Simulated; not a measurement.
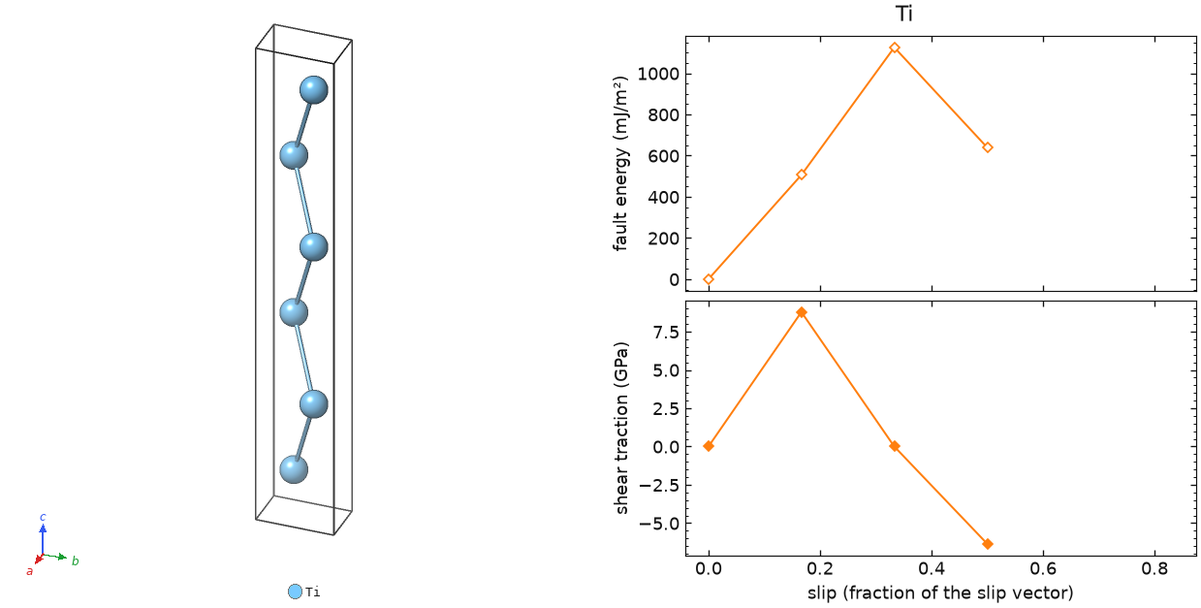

The figure shows the fault energy and shear traction against slip for Ti, space group P6_3/mmc (No. 194). The cell is drawn beside the plot.

Starting cell:
```yaml
crystal:
  lattice:
    - [-2.93846, 0.00000, 0.00000]
    - [-1.46923, -2.54478, 0.00000]
    - [0.00000, 0.00000, 13.95190]
  atoms:
    - { symbol: Ti, position: [0.33333, 0.33333, 0.74998] }
    - { symbol: Ti, position: [0.33333, 0.33333, 0.08332] }
    - { symbol: Ti, position: [0.33333, 0.33333, 0.41665] }
    - { symbol: Ti, position: [0.66667, 0.66667, 0.91665] }
    - { symbol: Ti, position: [0.66667, 0.66667, 0.24998] }
    - { symbol: Ti, position: [0.66667, 0.66667, 0.58332] }
```

Computed with an electronic-structure code: rigid slide of a crystal across a plane by tilting cell vector c, one fault a cell, unrelaxed, by plane-wave density functional theory with PAW datasets, free energies less that of the undisturbed cell; scalar-relativistic. Level: PBE, no spin polarisation.

- wave cutoff: 420 eV
- k mesh: 23×23×5
- occupations: Gaussian
- smearing width: 0.15 eV
- k shift: (0, 0, 0) (mesh steps)
- start: relaxed
- height of the cut: 0 (fraction of cell vector c)
- slip vector: (1, 1) (multiples of cell vectors a and b)

The points at slip 0.6667 and 0.8333 are left out of the plot. What values does the calculation give there?

| slip (fraction of the slip vector) | fault energy (mJ/m²) | shear traction (GPa) |
| --- | --- | --- |
| 0.6667 | 295.2 | 0.00 |
| 0.8333 | 346.3 | −4.37 |

Time and hardware: 6 of the runs behind this (PBE single point; inputs of 6 atoms) took 12 to 87 s of wall time each (median 60 s), on 2 threads of Intel Xeon 6975P-C (Granite Rapids). Launch command: `dft run input.yaml --threads 2 --pin off --max-ram 5120MiB --backend cpu --events-out ev --progress --plain --runs-dir out`. The hosts were shared, and the program was a development build.
